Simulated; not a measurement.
# V (P6_3/mmc): a series of runs

One crystal, V, is run at these levels: LDA; tasks: single point, equation of state.

Everything below comes from runs of the program. Logs are shortened: lines on timing, memory, paths and dates and some standing lists are left out, and cuts for length are marked.

**1. The crystal as given**

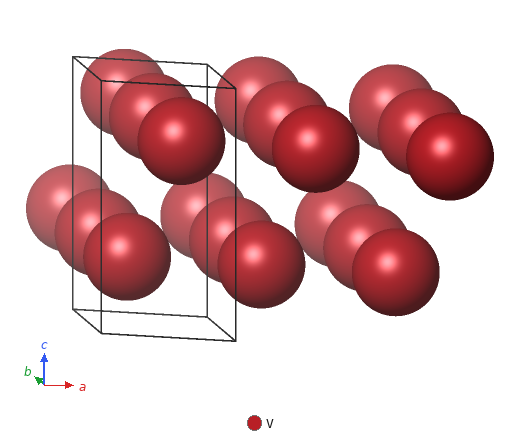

The structure, seen slightly off an axis (vanadium red).

This isn't the form of V at room conditions, which is bcc.

**2. Single point, LDA, collinear spin, ferromagnetic start, 13.04 Å³/atom (volume scaled by 0.94)**

Contents of input.yaml:

```yaml
crystal:
  lattice:
    - [2.551130326, 0.0, 0.0]
    - [-1.275565163, 2.2093436706, 0.0]
    - [0.0, 0.0, 4.6269143324]
  atoms:
    - { symbol: V, position: [0.3333333333, 0.6666666667, 0.25], spin: 2.0 }
    - { symbol: V, position: [0.6666666667, 0.3333333333, 0.75], spin: 2.0 }
hamiltonian:
  xc: lda
  pseudopotentials: { kind: paw }
magnetization:
  spin_polarized: true
kpoints:
  mp_grid: { grid: [12, 12, 6] }
scf:
  occupations: { method: fermi_dirac, width: 0.05 }
output:
  forces: true
  stress: true
  eigenvalues: true
  write_density: true
  write_potential: true
  elf: true
  volumetric_format: npy
```

Potentials or basis: built-in PAW.

Command:

```
$ dft run input.yaml --threads 2 --pin off --max-ram 5632MiB --backend cpu --events-out ev --progress --plain --runs-dir out
```

What it wrote:

```text
Warning: RAYON_NUM_THREADS=2 ignored (pool sized by the plan → 2); use --threads N
Engine: dft, x86_64-unknown-linux-gnu
Pseudopotentials: kind: paw
Pseudopotential: V, paw, valence charge 13, recommended cutoff 420 eV (normal), V.paw
Functional definition: SPW92
  exchange = slater_x
  correlation = pw_c
Crystal: 2 atoms, lattice volume = 26.079 Å³
Basis set: ecut = 420 eV, 513 PW (Γ)
Bands: 19, of which v1, the nominal top of the filled ones, is band 13 counted from 1 (12 counted from 0)
Symmetry: 24 space group operations
Space group: P63/mmc (ITA 194), of the structure as read, at distance tolerance 3.0e-5 Å
Magnetic group: BNS 194.263 (UNI 1493), of the structure as read, at distance tolerance 3.0e-5 Å
k-points: 76 of 864
Non-local potential: V, projectors of the file, l = 0: 3, l = 1: 2, l = 2: 3, l = 3: 1
PAW form: soft (Blöchl's): semilocal exchange-correlation on the pseudo side does not see the compensation charge
PAW frozen core: V, regenerated for the run's functional, and the local potential with it (the file was generated under x = pbe(κ = 0.804, μ = 0.2195149727645171), c = pbe(β = 0.06672455060314922))
PAW one-centre angular grid: V, 590 points (default); XC on 64 Gauss nodes
Initial density: superposition of atomic densities (chi_scale 0.1, normalization cell)
Starting moments: Σ|m| = 4 μB on 2 of 2 sites
Initial wavefunctions: pseudopotential atomic-orbital guess
Functional: x = slater, c = lda
SCF iter   1: F=—  HF=-5721.729107 eV  |F-HF|=—  |Δ(HF+E_count)|=         —  Δρ=1.68e-1 (↑1.68e-1 ↓9.01e-2)  dr2=2.08e0  dr2_m=3.78e0  M=0.740 μB ∫|m|=0.740 μB  β_m=0.30  ethr=3.10e-3  ⟨swp⟩=3.8  Hψ=10601  notcnv=0
Mixer restart at iter 1: flushing history
preconditioner: auto → none  [metal: Δε(μ)=0.013 eV  Ē_g=5.066 eV  σ=0.050 eV  W_gap=0.07  n_scr=4 (ndim 8)  ℏωp=23.0 eV  f_vac=0.000  D(μ)=3.08/eV (n_scr^D=36)  sad-step TF]
SCF iter   2: F=—  HF=-5720.309518 eV  |F-HF|=—  |Δ(HF+E_count)|=    1.42e0  Δρ=1.13e-1 (↑1.13e-1 ↓7.38e-2)  dr2=6.19e-1  dr2_m=2.00e0  M=0.630 μB ∫|m|=0.630 μB  β_m=0.63  ethr=3.10e-3  ⟨swp⟩=2.8  Hψ=5893  notcnv=0  defer=70
SCF iter   3: F=—  HF=-5720.402100 eV  |F-HF|=—  |Δ(HF+E_count)|=   9.26e-2  Δρ=3.04e-2 (↑3.04e-2 ↓1.19e-2)  dr2=1.10e-1  dr2_m=9.62e-2  M=0.145 μB ∫|m|=0.145 μB  β_m=0.61  ethr=2.38e-3  ⟨swp⟩=2.0  Hψ=4019  notcnv=0  defer=70
SCF iter   4: F=—  HF=-5720.380214 eV  |F-HF|=—  |Δ(HF+E_count)|=   2.19e-2  Δρ=3.89e-3 (↑1.66e-3 ↓3.89e-3)  dr2=3.67e-3  dr2_m=9.67e-4  M=0.022 μB ∫|m|=0.022 μB  β_m=0.81  ethr=4.24e-4  ⟨swp⟩=2.7  Hψ=5967  notcnv=0  defer=54
SCF iter   5: F=—  HF=-5720.376340 eV  |F-HF|=—  |Δ(HF+E_count)|=   3.87e-3  Δρ=1.55e-3 (↑7.00e-4 ↓1.55e-3)  dr2=2.24e-4  dr2_m=2.81e-4  M=-0.003 μB ∫|m|=0.003 μB  β_m=0.77  ethr=1.41e-5  ⟨swp⟩=2.2  Hψ=5599  notcnv=0  defer=45
SCF iter   6: F=—  HF=-5720.376521 eV  |F-HF|=—  |Δ(HF+E_count)|=   1.81e-4  Δρ=2.22e-4 (↑1.10e-4 ↓2.22e-4)  dr2=4.54e-6  dr2_m=6.06e-6  M=0.000 μB ∫|m|=0.001 μB  β_m=0.84  ethr=8.60e-7  ⟨swp⟩=2.5  Hψ=4809  notcnv=0  defer=45
SCF iter   7: F=—  HF=-5720.376526 eV  |F-HF|=—  |Δ(HF+E_count)|=   5.46e-6  Δρ=2.18e-5 (↑1.48e-5 ↓2.18e-5)  dr2=1.02e-7  dr2_m=5.12e-8  M=0.000 μB ∫|m|=0.000 μB  β_m=0.89  ethr=1.74e-8  ⟨swp⟩=2.5  Hψ=4802  notcnv=0  defer=45
SCF iter   8: F=—  HF=-5720.376527 eV  |F-HF|=—  |Δ(HF+E_count)|=   1.08e-7  Δρ=6.45e-6 (↑6.45e-6 ↓4.08e-6)  dr2=6.69e-9  dr2_m=5.05e-9  M=0.000 μB ∫|m|=0.000 μB  β_m=0.92  ethr=3.92e-10  ⟨swp⟩=2.5  Hψ=4761  notcnv=0  defer=45
SCF iter   9: F=—  HF=-5720.376527 eV  |F-HF|=—  |Δ(HF+E_count)|=   5.49e-9  Δρ=7.55e-7 (↑7.55e-7 ↓6.46e-7)  dr2=3.32e-10  dr2_m=3.17e-11  M=0.000 μB ∫|m|=0.000 μB  β_m=0.96  ethr=2.57e-11  ⟨swp⟩=2.1  Hψ=3866  notcnv=0  defer=45
SCF iter  10: F=-5720.376527 eV  HF=-5720.376527 eV  |F-HF|=8.19e-12  |Δ(HF+E_count)|=  2.23e-10  Δρ=9.68e-8 (↑9.58e-8 ↓9.68e-8)  dr2=6.66e-12  dr2_m=1.56e-13  M=-0.000 μB ∫|m|=0.000 μB  ethr=1.28e-12  ⟨swp⟩=4.0  Hψ=11965  notcnv=0
SCF 1 converged in 10 iterations: F = -5720.376527 eV  dr2 = 6.66e-12
the search or the solves at the SCF's close seem to have found levels that the self-consistency loop had missed (the run counts 2). By its estimate they hold under 1e-12 electrons; where the run keeps them, the occupations were computed again with them
WARN: the starting moments were not kept: the SCF closed with an absolute magnetisation of 5.9e-7 μB, where they sum to 4 μB in size (2 sites). That is at most 0.1 of that sum. Measured as dr2_m measures the in/out step, that magnetisation stands 7.5e-14 eV from none, at or under the dr2_threshold of 1.0e-7 eV: it is no larger than a step whose dr2_m would equal this threshold. The system may hold no moment; this SCF shows only that its start led to no more than that. To try another start: raise the starting moments (crystal.atoms[].spin, magnetization.per_species, magnetization.initial_magnetization, or on a non-collinear deck that types none of these the spinor_matrix: blocks that start its atoms; where the total moment is fixed, keep their sum and leave initial_magnetization as it is; typed ones take the place of any that the run laid by itself, positive ones on a crystal's lanthanoids without a Hubbard term where scf.initial_density.shell_occupations: [] is typed) or, if the notice of its spin-set hold's release reads "site moments contracting" or "site moments show no strong build", lengthen the hold (scf.mixing.spin_hold: { on: { confirm: 4 } }). Each may lead to a state that holds a moment. A second SCF, from the converged charge density, with the starting moments and any scf.initial_density.shell_occupations laid on it anew, would have followed, and was not run: the deck does not ask for one (magnetization.retry_lost_moments is false, the default). To let it run, set magnetization.retry_lost_moments: true and run the deck again, where that key's refused combinations let it; where memory then withholds it, that run's warning says so.
SCF converged after 10 iterations
Magnetization: -0.0000 μB (13.0000 up, 13.0000 down)
Absolute magnetization: 0.0000 μB (∫|ρ↑−ρ↓|, with the PAW one-centre terms)
Spin contamination: 0.0000 ħ² per cell (⟨S²⟩ above its minimum at these occupations)
Per-site moments (μB) at R_I (Å): [(-2.2036146695249947e-7, 1.0523412594557389), (-2.2036146707913556e-7, 1.0523412594557389)]
Free energy (F): -5720.376527 eV
Harris-Foulkes:  -5720.376527 eV  (|F-HF|=8.19e-12)
Internal energy: -5720.354408 eV  (E = F + TS)
E sigma→0 (E₀):  -5720.365467 eV
Entropy (-TS):   -0.022119 eV (-11.059 meV/atom)
Fermi energy:    17.188444 eV
--- Per-component energies (eV) ---
  E_band       = -273.001400
  E_kinetic    = 675.102221
  E_local      = -1764.232732  (includes V_loc(G=0)·N_el)
  E_nonlocal   = -80.249427
  E_hartree    = 812.797407
  E_xc         = -259.370778
  E_vxc        = -330.686757  (∫ρ·V_xc dr)
  E_paw        = -2124.026266  (= ΣΔE_a)
  E_vpaw       = -398.530148  (= ΣTr[D̂ρ^β])
  E_aug_tail   = 0.000503  (compensation charges beyond the density's cutoff)
  E_ewald      = -2981.067636
  E_core_change = 0.692300  (= ΣΔE_core)
  E_smearing   = -0.022119  (= −TS)
  E_closure    = 0.000000  (closes the sum)
  Σ components = -5720.376527   (vs F -5720.376527, Δ=0.00e0)
--- Forces (eV/Å), atoms counted from 1 ---
  atom   1  V      0.00000000    -0.00000000     0.00000000
  atom   2  V     -0.00000000     0.00000000     0.00000000
  max |Σ_I F_I| component: 9.25e-18 eV/Å
--- Stress (GPa, compression-positive) ---
       -3.018451       0.000000       0.000000
       -0.000000      -3.018451       0.000000
        0.000000       0.000000      -1.216709
  P = ⅓ Tr σ = -2.4179 GPa (-24.179 kbar)
--- Band table (eV; the first three rows and the last of 152) ---
  k-point 0 ↑: bands = ["-46.1569", "-46.0127", "-20.6520", "-19.8508", "-19.6903", "-19.6903", "-19.6196", "-19.6196", "10.2573", "13.6135", "16.5280", "17.1597", "17.5024", "17.5024", "17.8463", "17.8463", "19.1157", "19.1157", "20.2686"]
  k-point 1 ↑: bands = ["-46.1474", "-46.0225", "-20.6001", "-19.9064", "-19.6856", "-19.6856", "-19.6244", "-19.6244", "10.4929", "13.4970", "16.4469", "16.7801", "17.4859", "17.4859", "17.7909", "17.7909", "19.2382", "19.2382", "20.2321"]
  k-point 2 ↑: bands = ["-46.1212", "-46.0491", "-20.4571", "-20.0568", "-19.6727", "-19.6727", "-19.6373", "-19.6373", "11.1569", "13.0056", "16.2240", "16.2526", "17.4806", "17.4806", "17.6633", "17.6633", "19.5304", "19.5304", "20.1007"]
  k-point 75 ↓: bands = ["-45.8437", "-45.8437", "-20.4838", "-20.4838", "-20.3889", "-20.3889", "-19.9637", "-19.9637", "15.4512", "15.4512", "15.4685", "15.4685", "16.6281", "16.6281", "18.1789", "18.1789", "20.3197", "20.3197", "25.8530"]
```

It took 2.3 s on 2 threads of Intel Xeon Platinum 8488C (Sapphire Rapids), shared host; peak memory 0.4 GiB.

Results:

* Free energy: -5720.3765 eV
* Pressure: -2.4 GPa
* Band gap on the k mesh: none (metal or under the smearing width)
* Net moment: 0.00 μB per cell
* Absolute moment: 0.00 μB per cell

Caveat: the starting moments weren't kept.

**3. Single point, LDA, collinear spin, ferromagnetic start, 13.32 Å³/atom (volume scaled by 0.96)**

input.yaml, as its differences from that of step 2:

```diff
@@ -2,5 +2,5 @@
   lattice:
-    - [2.551130326, 0.0, 0.0]
-    - [-1.275565163, 2.2093436706, 0.0]
-    - [0.0, 0.0, 4.6269143324]
+    - [2.5690966245, 0.0, 0.0]
+    - [-1.2845483122, 2.2249029415, 0.0]
+    - [0.0, 0.0, 4.6594993097]
   atoms:
@@ -21,5 +21 @@
   eigenvalues: true
-  write_density: true
-  write_potential: true
-  elf: true
-  volumetric_format: npy
```

Potentials or basis: built-in PAW.

Command:

```
$ dft run input.yaml --threads 2 --pin off --max-ram 5632MiB --backend cpu --events-out ev --progress --plain --runs-dir out
```

It took 2.3 s on 2 threads of Intel Xeon Platinum 8488C (Sapphire Rapids), shared host; peak memory 0.4 GiB.

It converged, with:

```
Free energy            : -5720.3614 eV
Pressure               : -6.3 GPa
Band gap on the k mesh : none (metal or under the smearing width)
Net moment             : 0.00 μB per cell
Absolute moment        : 0.00 μB per cell
```

Caveat: the starting moments weren't kept.

**4. Single point, LDA, collinear spin, ferromagnetic start, 13.59 Å³/atom (volume scaled by 0.98)**

input.yaml, as its differences from that of step 3:

```diff
@@ -2,5 +2,5 @@
   lattice:
-    - [2.5690966245, 0.0, 0.0]
-    - [-1.2845483122, 2.2249029415, 0.0]
-    - [0.0, 0.0, 4.6594993097]
+    - [2.5868150921, 0.0, 0.0]
+    - [-1.293407546, 2.2402475846, 0.0]
+    - [0.0, 0.0, 4.6916348032]
   atoms:
```

Command:

```
$ dft run input.yaml --threads 2 --pin off --max-ram 5632MiB --backend cpu --events-out ev --progress --plain --runs-dir out
```

Wall time 2.3 s (2 threads of Intel Xeon Platinum 8488C (Sapphire Rapids), shared host); peak memory 0.4 GiB.

It converged, with:

| Property | Result |
| --- | --- |
| Free energy | -5720.3335 eV |
| Pressure | -9.8 GPa |
| Band gap on the k mesh | none (metal or under the smearing width) |
| Net moment | 0.00 μB per cell |
| Absolute moment | 0.00 μB per cell |

Caveat: the starting moments weren't kept.

**5. Single point, LDA, collinear spin, ferromagnetic start, 13.87 Å³/atom**

input.yaml, as its differences from that of step 4:

```diff
@@ -2,5 +2,5 @@
   lattice:
-    - [2.5868150921, 0.0, 0.0]
-    - [-1.293407546, 2.2402475846, 0.0]
-    - [0.0, 0.0, 4.6916348032]
+    - [2.6042941027, 0.0, 0.0]
+    - [-1.3021470513, 2.2553848518, 0.0]
+    - [0.0, 0.0, 4.723336]
   atoms:
@@ -21 +21,5 @@
   eigenvalues: true
+  write_density: true
+  write_potential: true
+  elf: true
+  volumetric_format: npy
```

Command:

```
$ dft run input.yaml --threads 2 --pin off --max-ram 5632MiB --backend cpu --events-out ev --progress --plain --runs-dir out
```

Wall time 2.5 s (2 threads of Intel Xeon Platinum 8488C (Sapphire Rapids), shared host); peak memory 0.4 GiB.

Results (log left out):

```
Free energy            : -5720.2942 eV
Pressure               : -12.9 GPa
Band gap on the k mesh : none (metal or under the smearing width)
Net moment             : 0.00 μB per cell
Absolute moment        : 0.00 μB per cell
```

Caveat: the starting moments weren't kept.

**6. Single point, LDA, collinear spin, ferromagnetic start, 14.15 Å³/atom (volume scaled by 1.02)**

input.yaml, as its differences from that of step 5:

```diff
@@ -2,5 +2,5 @@
   lattice:
-    - [2.6042941027, 0.0, 0.0]
-    - [-1.3021470513, 2.2553848518, 0.0]
-    - [0.0, 0.0, 4.723336]
+    - [2.6215415862, 0.0, 0.0]
+    - [-1.310770793, 2.2703216106, 0.0]
+    - [0.0, 0.0, 4.7546172825]
   atoms:
@@ -21,5 +21 @@
   eigenvalues: true
-  write_density: true
-  write_potential: true
-  elf: true
-  volumetric_format: npy
```

Potentials or basis: built-in PAW.

Command:

```
$ dft run input.yaml --threads 2 --pin off --max-ram 5632MiB --backend cpu --events-out ev --progress --plain --runs-dir out
```

It took 2.5 s on 2 threads of Intel Xeon Platinum 8488C (Sapphire Rapids), shared host; peak memory 0.4 GiB.

The run converged. Its results:

- Free energy: -5720.2446 eV
- Pressure: -15.7 GPa
- Band gap on the k mesh: none (metal or under the smearing width)
- Net moment: 0.00 μB per cell
- Absolute moment: 0.00 μB per cell

Caveat: the starting moments weren't kept.

**7. Single point, LDA, collinear spin, ferromagnetic start, 14.43 Å³/atom (volume scaled by 1.04)**

input.yaml, as its differences from that of step 6:

```diff
@@ -2,5 +2,5 @@
   lattice:
-    - [2.6215415862, 0.0, 0.0]
-    - [-1.310770793, 2.2703216106, 0.0]
-    - [0.0, 0.0, 4.7546172825]
+    - [2.6385650605, 0.0, 0.0]
+    - [-1.3192825302, 2.2850643718, 0.0]
+    - [0.0, 0.0, 4.7854922858]
   atoms:
```

Command:

```
$ dft run input.yaml --threads 2 --pin off --max-ram 5632MiB --backend cpu --events-out ev --progress --plain --runs-dir out
```

Wall time 2.5 s (2 threads of Intel Xeon Platinum 8488C (Sapphire Rapids), shared host); peak memory 0.41 GiB.

The run converged. Its results:

- Free energy: -5720.1858 eV
- Pressure: -18.2 GPa
- Band gap on the k mesh: none (metal or under the smearing width)
- Net moment: 0.00 μB per cell
- Absolute moment: 0.00 μB per cell

Caveat: the starting moments weren't kept.

**8. Single point, LDA, collinear spin, ferromagnetic start, 14.70 Å³/atom (volume scaled by 1.06)**

input.yaml, as its differences from that of step 7:

```diff
@@ -2,5 +2,5 @@
   lattice:
-    - [2.6385650605, 0.0, 0.0]
-    - [-1.3192825302, 2.2850643718, 0.0]
-    - [0.0, 0.0, 4.7854922858]
+    - [2.6553716605, 0.0, 0.0]
+    - [-1.3276858302, 2.2996193144, 0.0]
+    - [0.0, 0.0, 4.8159739502]
   atoms:
```

Command:

```
$ dft run input.yaml --threads 2 --pin off --max-ram 5632MiB --backend cpu --events-out ev --progress --plain --runs-dir out
```

Run time: 2.6 s. Hardware: 2 threads of Intel Xeon Platinum 8488C (Sapphire Rapids), shared host; peak memory 0.41 GiB.

The run converged. Its results:

```
Free energy            : -5720.1187 eV
Pressure               : -20.5 GPa
Band gap on the k mesh : none (metal or under the smearing width)
Net moment             : 0.00 μB per cell
Absolute moment        : 0.00 μB per cell
```

Caveat: the starting moments weren't kept.

**9. Equation of state, LDA, collinear spin, ferromagnetic start**

Potentials or basis: built-in PAW.

This step only gathers the single runs of the series.

What came out:

- Equilibrium volume: 12.88 Å³/atom (rough: see the caveat)
- Bulk modulus at fixed shape and positions: 201 GPa (rough)

Energy against volume, from the lowest point:
| volume (Å³/atom) | energy (meV/atom) |
| --- | --- |
| 13.039 | 0.00 |
| 13.317 | 7.58 |
| 13.594 | 21.51 |
| 13.872 | 41.16 |
| 14.149 | 65.95 |
| 14.427 | 95.35 |
| 14.704 | 128.92 |

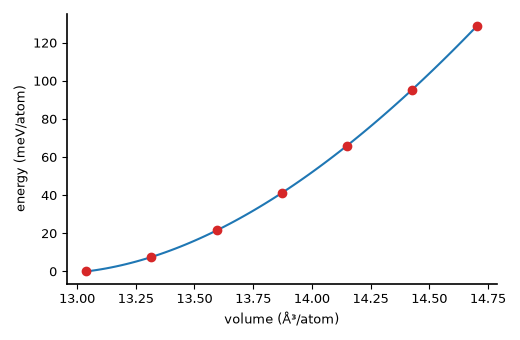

The points and the Birch-Murnaghan fit.

Caveat: the fit and the pressures disagree, or the minimum lies at the end of the range; the cell was scaled at fixed shape and fractional positions, which overstates the stiffness of a crystal with free parameters, most of all of layers and chains.
